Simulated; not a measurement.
System: TaV₂.

```
Ta V
1.0
     7.16000    0.00000    0.00000
     0.00000    7.16000    0.00000
     0.00000    0.00000    7.16000
Ta V
8 16
Direct
  0.00000 0.00000 0.00000
  0.50000 0.50000 0.00000
  0.50000 0.00000 0.50000
  0.00000 0.50000 0.50000
  0.25000 0.25000 0.25000
  0.75000 0.75000 0.25000
  0.75000 0.25000 0.75000
  0.25000 0.75000 0.75000
  0.62500 0.12500 0.12500
  0.12500 0.62500 0.12500
  0.12500 0.12500 0.62500
  0.62500 0.62500 0.62500
  0.62500 0.37500 0.37500
  0.12500 0.87500 0.37500
  0.12500 0.37500 0.87500
  0.62500 0.87500 0.87500
  0.87500 0.37500 0.12500
  0.37500 0.87500 0.12500
  0.37500 0.37500 0.62500
  0.87500 0.87500 0.62500
  0.87500 0.12500 0.37500
  0.37500 0.62500 0.37500
  0.37500 0.12500 0.87500
  0.87500 0.62500 0.87500
```

Space group Fd-3m; computed pressure about −2 GPa in this cell; the program warned that a starting moment wasn't kept; spin-polarised, but the moments vanished.

Computed with DFT PBE, scalar-relativistic, plane waves, PAW.

Q: What can the converged valence pseudo-density and electron localisation function tell about the bonding?

A: V–V (2.53 Å): ρ is about 0.33 e/Å³ halfway; the ELF is about 0.20 at the midpoint; no shared electron pair shows on this line.
Ta–V (2.97 Å): ρ is about 0.24 e/Å³ halfway; the ELF is about 0.30 at the midpoint.
Ta–Ta (3.10 Å): ρ at the midpoint is about 0.23 e/Å³; the ELF is about 0.30 at the midpoint.

Q: Does the calculation give a band gap?

A: It has no gap at the Fermi level in this calculation.

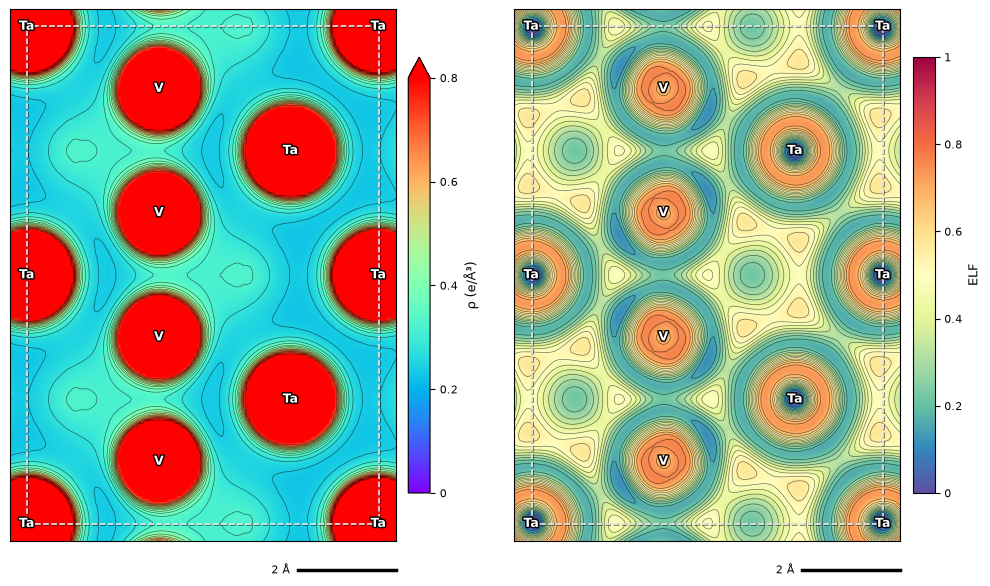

Computed valence pseudo-density and electron localisation function on the (011) plane of the conventional cell, in this order. 

The density is the valence pseudo-density of a PAW calculation; it isn't the true density close to the nuclei.

Cost: a run of the PBE single point behind this (6 atoms in its input) took 18 s on one thread of AMD EPYC 7R13 (Zen 3), with a peak memory of 0.58 GiB. Command: `dft run input.yaml --threads 1 --pin off --max-ram 2560MiB --backend cpu --events-out ev --progress --plain --runs-dir out`. The host was shared, so the time is rough. The program was a development build.
